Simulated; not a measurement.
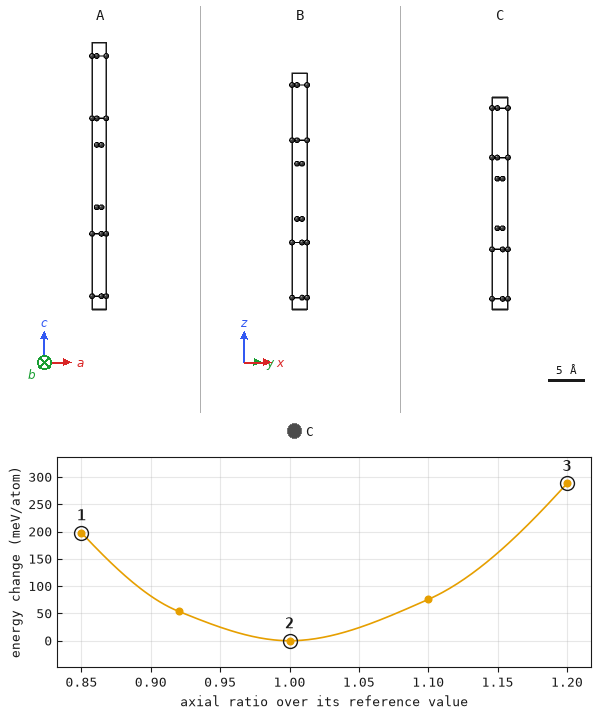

Energy scan for a crystal of C (R-3m), in which the ratio of the cell's length along z to its lengths across, counted as 1 for the reference, is changed at fixed volume (a c/a path), with the atoms kept at their fractional coordinates. x, y and z are the Cartesian axes of the input. The frames are shuffled; the numbered points of the plot belong to them. The picture is a ball-and-stick view of the conventional cell (3 times the calculation's cell), seen along the b axis. Lengths and directions refer to the drawn axes.

Level of theory: DFT LDA, scalar-relativistic, plane waves, PAW. Settings: plane-wave cutoff 420 eV; k-point mesh 24 × 24 × 24; occupations gaussian; smearing width 0.15 eV; no spin polarisation. Energies (free energies at the smearing named) are counted from the relaxed crystal.

**Which frame belongs to which numbered point?**

Point 1 is frame C (the relative ratio 0.85, 197.9 meV/atom); 2 is frame B (the relative ratio 1.00, 0.0 meV/atom); 3 is frame A (the relative ratio 1.20, 288.2 meV/atom). Of the computed points the lowest is at the relative ratio 1.00, 0.0 meV/atom. At the ends of the scan the energy is 197.9 meV/atom (0.85) and 288.2 meV/atom (1.20). The distortion keeps the space group R-3m. At the relative ratio 1.20 the cell of the drawing goes a 2.445 → 2.301 Å, b 2.445 → 2.301 Å, c 33.292 → 37.594 Å.

Time and hardware: 5 of the runs behind this (LDA single point; inputs of 4 atoms) took 43 to 58 s of wall time each (median 43 s), on one thread of Arm Neoverse V2. Launch command: `dft run input.yaml --threads 1 --pin off --max-ram 2560MiB --backend cpu --events-out ev --progress --plain --runs-dir out`. The hosts were shared, and the program was a development build.
